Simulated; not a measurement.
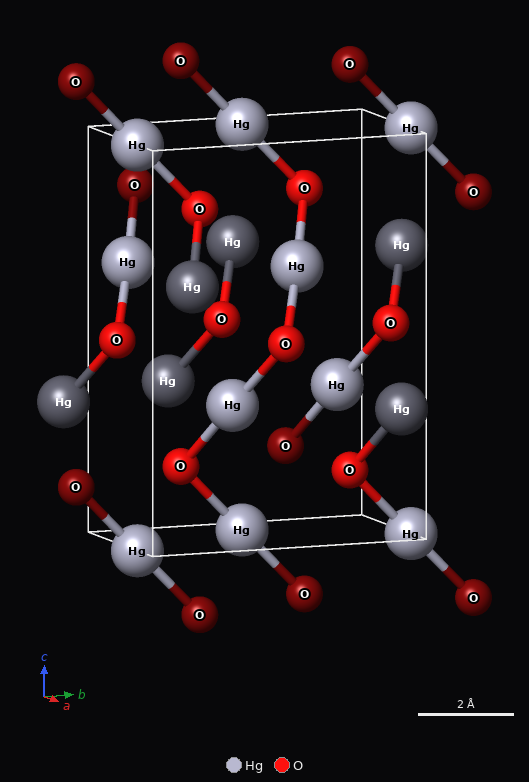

Fig. 1: The input geometry (ball-and-stick view of the cell of the calculation, seen slightly off an axis; neighbours outside the cell are drawn fainter). An atom can appear more than once, as a periodic image. Near neighbours in the periodic cell (some may lie outside the picture): Hg has 2 O at 2.03 Å; O has 2 Hg at 2.03 Å.

Run report: HgO, geometry relaxation (part 1 of 2)

HgO (P3₁21, 12 atoms in the cell), computed with DFT PBEsol, scalar-relativistic, plane waves, PAW, no spin polarisation.

The structure derives from a Materials Project entry. It belongs to a series of runs on one base structure; here: 6 of 6 Te sites taken by O, cell and atoms relaxed.

### The input
```yaml
crystal:
  lattice:
    - [-1.8102394636, -3.1354267247, 0.0]
    - [-5.4307183906, 3.1354267248, 0.0]
    - [0.0, 0.0, -8.7136047756]
  atoms:
    - { symbol: Hg, position: [0.2643049494, 0.5, 0.0] }
    - { symbol: Hg, position: [0.7643049494, 1.0, 0.0] }
    - { symbol: Hg, position: [0.1178475253, 0.8821524747, 0.3333333333] }
    - { symbol: Hg, position: [0.6178475253, 0.3821524747, 0.3333333333] }
    - { symbol: Hg, position: [0.1178475253, 0.1178475253, 0.6666666667] }
    - { symbol: Hg, position: [0.6178475253, 0.6178475253, 0.6666666667] }
    - { symbol: O, position: [-0.0485006862, 0.5, 0.5] }
    - { symbol: O, position: [0.4514993138, 1.0, 0.5] }
    - { symbol: O, position: [0.2742503431, 0.7257496569, 0.8333333333] }
    - { symbol: O, position: [0.7742503431, 0.2257496569, 0.8333333333] }
    - { symbol: O, position: [0.2742503431, 0.2742503431, 0.1666666667] }
    - { symbol: O, position: [0.7742503431, 0.7742503431, 0.1666666667] }
basis:
  ecutwfc: 420
kpoints:
  mp_grid: { grid: [10, 6, 4] }
hamiltonian:
  xc: pbesol
scf:
  occupations: { method: gaussian, width: 0.01 }
output:
  forces: true
  stress: true
  eigenvalues: true
relax:
  adjacent_minimum: "off"
  f_tol: 0.015
  max_steps: 60
  cell: { stress_tol: 0.15 }
```

Command:
```bash
dft run input.yaml --threads 2 --pin off --max-ram 5120MiB --backend cpu --events-out ev --progress --plain --runs-dir out
```

### Output
```
Engine: dft, x86_64-unknown-linux-gnu
Pseudopotentials: kind: paw
Pseudopotential: Hg, paw, valence charge 20, recommended cutoff 420 eV (normal), Hg.paw
Pseudopotential: O, paw, valence charge 6, recommended cutoff 420 eV (normal), O.paw
Functional definition: PBEsol
  exchange = pbesol_x
  correlation = pbesol_c
Crystal: 12 atoms, lattice volume = 197.829 Å³
Basis set: ecut = 420 eV, 3853 PW (Γ), exchange–correlation on 50×90×120 points (8 copies of the dense FFT grid, shifted against one another)
Bands: 94, of which v1, the nominal top of the filled ones, is band 78 counted from 1 (77 counted from 0)
Symmetry: 4 space group operations
Space group: P3121 (ITA 152), of the structure as read, at distance tolerance 5.8e-5 Å
k-points: 84 of 240 (time reversal used)
Non-local potential: Hg, projectors of the file, l = 0: 3, l = 1: 2, l = 2: 2, l = 3: 1
Non-local potential: O, projectors of the file, l = 0: 2, l = 1: 2, l = 2: 1
PAW form: soft (Blöchl's): semilocal exchange-correlation on the pseudo side does not see the compensation charge
PAW frozen core: Hg, regenerated for the run's functional, and the local potential with it (the file was generated under x = pbe(κ = 0.804, μ = 0.2195149727645171), c = pbe(β = 0.06672455060314922))
PAW frozen core: O, regenerated for the run's functional, and the local potential with it (the file was generated under x = pbe(κ = 0.804, μ = 0.2195149727645171), c = pbe(β = 0.06672455060314922))
PAW one-centre angular grid: Hg, 590 points (default); XC on 64 Gauss nodes
PAW one-centre angular grid: O, 110 points (default); XC on 64 Gauss nodes
Initial density: superposition of atomic densities (neutral atoms: chi_scale 0, normalization atom), corrected by the library's trained network
Initial wavefunctions: pseudopotential atomic-orbital guess
Functional: x = pbesol(κ = 0.804, μ = 0.12345679012345678), c = pbesol(β = 0.046)
SCF iter   1: F=—  HF=-85362.179637 eV  |F-HF|=—  |Δ(HF+E_count)|=         —  Δρ=1.43e-2  dr2=3.44e-1  ethr=1.77e-3  ⟨swp⟩=6.0  Hψ=28145  notcnv=0  defer=13
preconditioner: auto → Resta (q_TF=auto, 2.622 Å⁻¹)  ε∞=6.5  [insulator: Δε(μ)=1.378 eV  Ē_g=11.719 eV  σ=0.010 eV  W_gap=1.00  n_scr=60 (ndim 8)  ℏωp=27.4 eV  f_vac=0.024  D(μ)=0.00/eV (n_scr^D=0)  ε∞_Penn≈6.5]
SCF iter   2: F=—  HF=-85362.103224 eV  |F-HF|=—  |Δ(HF+E_count)|=   7.64e-2  Δρ=3.18e-3  dr2=1.30e-2  ethr=2.20e-4  ⟨swp⟩=2.3  Hψ=14355  notcnv=0  defer=788
SCF iter   3: F=—  HF=-85362.101278 eV  |F-HF|=—  |Δ(HF+E_count)|=   1.95e-3  Δρ=1.36e-3  dr2=2.82e-3  ethr=8.32e-6  ⟨swp⟩=2.1  Hψ=11402  notcnv=0  defer=789
SCF iter   4: F=—  HF=-85362.101232 eV  |F-HF|=—  |Δ(HF+E_count)|=   4.63e-5  Δρ=3.54e-4  dr2=2.73e-4  ethr=1.81e-6  ⟨swp⟩=2.2  Hψ=11666  notcnv=0  defer=789
SCF iter   5: F=—  HF=-85362.101306 eV  |F-HF|=—  |Δ(HF+E_count)|=   7.42e-5  Δρ=8.25e-5  dr2=1.28e-5  ethr=1.75e-7  ⟨swp⟩=2.0  Hψ=9801  notcnv=0  defer=789
SCF iter   6: F=—  HF=-85362.100835 eV  |F-HF|=—  |Δ(HF+E_count)|=   4.71e-4  Δρ=2.22e-5  dr2=9.13e-7  ethr=8.22e-9  ⟨swp⟩=2.0  Hψ=11113  notcnv=0  defer=789
SCF iter   7: F=—  HF=-85362.100835 eV  |F-HF|=—  |Δ(HF+E_count)|=   3.19e-7  Δρ=2.31e-5  dr2=1.05e-6  ethr=6.41e-11  ⟨swp⟩=9.3  Hψ=34326  notcnv=0
SCF iter   8: F=-85362.100835 eV  HF=-85362.100835 eV  |F-HF|=1.47e-9  |Δ(HF+E_count)|=   1.26e-7  Δρ=1.90e-6  dr2=6.33e-9  ethr=6.41e-11  ⟨swp⟩=3.0  Hψ=27026  notcnv=0
SCF 1 converged in 8 iterations: F = -85362.100835 eV  dr2 = 6.33e-9
  greatest PAW one-centre occupation: 1.000 electrons in one spin orbital (limit 2), on the Hg atom at site 5 (counted from 0), in its partial waves of l = 0
relax step   1: F+E_penalty+E_count = -85362.10083512 eV  Δ(F+E_penalty+E_count) = +0.000e0 eV  max|allowed force component| = 6.524e-3 eV/Å  Δτ_max = 0.0000 Å  P = -0.050 GPa  Ω = 197.829 Å³  (8 SCF iters, dr2 threshold 1.00e-7 eV, accepted)
Initial density: handed on by an earlier stage of this run
Initial wavefunctions: pseudopotential atomic-orbital guess (no wavefunctions were taken with the density)
iter 1 solved again at ethr=1.43e-7 eV; its pass at ethr=3.10e-3 eV (dr2=2.23e-4 eV) is discarded
SCF iter   1: F=—  HF=-85362.101293 eV  |F-HF|=—  |Δ(HF+E_count)|=         —  Δρ=2.12e-6  dr2=6.42e-9  ethr=1.43e-7  ⟨swp⟩=3.1  Hψ=49778  notcnv=0
eigensolver tolerance schedule: the retry pair's looser diagonalisation over-reported the residual by 34722.31 of it (diagonalisation noise at an unbounded share of the residual, at the tolerance the schedule requests for it); recorded, not acted on — ethr = c·dr2/N_el stays at c = 1.0e-1
preconditioner: auto → Resta (q_TF=auto, 2.622 Å⁻¹)  ε∞=6.5  [insulator: Δε(μ)=1.431 eV  Ē_g=11.748 eV  σ=0.010 eV  W_gap=1.00  n_scr=60 (ndim 8)  ℏωp=27.4 eV  f_vac=0.017  D(μ)=0.00/eV (n_scr^D=0)  ε∞_Penn≈6.5]
SCF iter   2: F=—  HF=-85362.100835 eV  |F-HF|=—  |Δ(HF+E_count)|=   4.58e-4  Δρ=1.14e-6  dr2=2.27e-9  ethr=4.12e-12  ⟨swp⟩=3.0  Hψ=17827  notcnv=0
SCF iter   3: F=-85362.100835 eV  HF=-85362.100835 eV  |F-HF|=2.04e-10  |Δ(HF+E_count)|=   1.25e-9  Δρ=7.05e-7  dr2=9.65e-10  ethr=1.00e-12  ⟨swp⟩=4.5  Hψ=23016  notcnv=0
SCF 2 converged in 3 iterations: F = -85362.100835 eV  dr2 = 9.65e-10
relax step   2: F+E_penalty+E_count = -85362.10083512 eV  Δ(F+E_penalty+E_count) = -1.557e-9 eV  max|allowed force component| = 6.525e-3 eV/Å  Δτ_max = 0.0000 Å  P = -0.050 GPa  Ω = 197.829 Å³  stress off target by 8.65e-2 GPa  SCF on the basis re-selected at this cell (its energy is not comparable with the rows above)  (3 SCF iters)
```

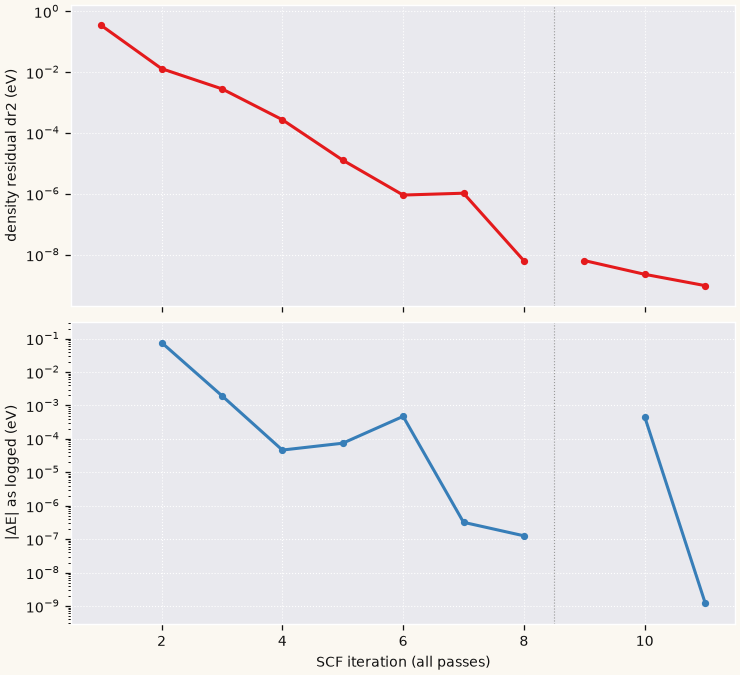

Fig. 2: Convergence of the self-consistent field: density residual dr2 and size of the energy change against the SCF iteration. The dotted lines part the SCF passes of the relaxation: geometry steps, rejected trials and re-solves on a re-selected basis. The passes take 8 and 3 iterations.

```
basis re-selected at this cell: Δ(F+E_penalty+E_count) = -1.557e-9 eV, ΔP = -0.000 GPa vs the last step (what re-selecting the basis moved, of the pressure what is left beyond the Pulay correction that the steps carried, after the strain that the cell walked since its last selection, with what the two solves' SCF thresholds leave and, on support functions, any second-order correction that the steps lacked; it is no measure of the basis error at this ecutwfc). This SCF's stress stands 8.65e-2 GPa from its target on what of the cell is left free (relax.cell.stress_tol is 1.50e-1 GPa) and its largest allowed force component is 6.53e-3 eV/Å (relax.f_tol is 1.50e-2 eV/Å): within both
SCF converged after 3 iterations
Free energy (F): -85362.100835 eV
Harris-Foulkes:  -85362.100835 eV  (|F-HF|=2.04e-10)
Internal energy: -85362.100835 eV  (E = F + TS)
E sigma→0 (E₀):  -85362.100835 eV
Fermi energy:    10.939751 eV
--- Per-component energies (eV) ---
  E_band       = -2602.073254
  E_kinetic    = 4652.076995
  E_local      = -18156.464040  (includes V_loc(G=0)·N_el)
  E_nonlocal   = 754.100725
  E_hartree    = 7567.281583
  E_xc         = -1742.222536
  E_vxc        = -2119.629039  (∫ρ·V_xc dr)
  E_paw        = -59712.470447  (= ΣΔE_a)
  E_vpaw       = -2866.740990  (= ΣTr[D̂ρ^β])
  E_aug_tail   = 0.020407  (compensation charges beyond the density's cutoff)
  E_ewald      = -18726.607155
  E_core_change = 2.183635  (= ΣΔE_core)
  E_smearing   = -0.000000  (= −TS)
  E_closure    = 0.000000  (closes the sum)
  Σ components = -85362.100835   (vs F -85362.100835, Δ=0.00e0)
--- Forces (eV/Å), atoms counted from 1 ---
  atom   1  Hg    -0.00326014    -0.00564673    -0.00000000
  atom   2  Hg    -0.00326014    -0.00564673    -0.00000000
  atom   3  Hg    -0.00326040     0.00565184     0.00000485
  atom   4  Hg    -0.00326040     0.00565184     0.00000485
  atom   5  Hg     0.00652484     0.00000233    -0.00000485
  atom   6  Hg     0.00652484     0.00000233    -0.00000485
  atom   7  O      0.00241826     0.00418856    -0.00000000
  atom   8  O      0.00241826     0.00418856    -0.00000000
  atom   9  O      0.00243783    -0.00420874    -0.00000878
  atom  10  O      0.00243783    -0.00420874    -0.00000878
  atom  11  O     -0.00486379     0.00000685     0.00000878
  atom  12  O     -0.00486379     0.00000685     0.00000878
  max |Σ_I F_I| component: 1.18e-5 eV/Å
--- Stress (GPa, compression-positive) ---
       -0.086446       0.000121       0.000014
        0.000121      -0.086305      -0.000008
        0.000014      -0.000008       0.021912
  P = ⅓ Tr σ = -0.0503 GPa (-0.503 kbar)
--- Band table (eV; the first three rows and the last of 84) ---
```

Time and hardware: the PBEsol cell relaxation behind this (12 atoms in its input) took 3.5 min (wall time) on 2 threads of Intel Xeon at 2.5 GHz (Skylake/Cascade Lake), with a peak memory of 1.3 GiB. The host was shared, so the time is rough. The program was a development build.
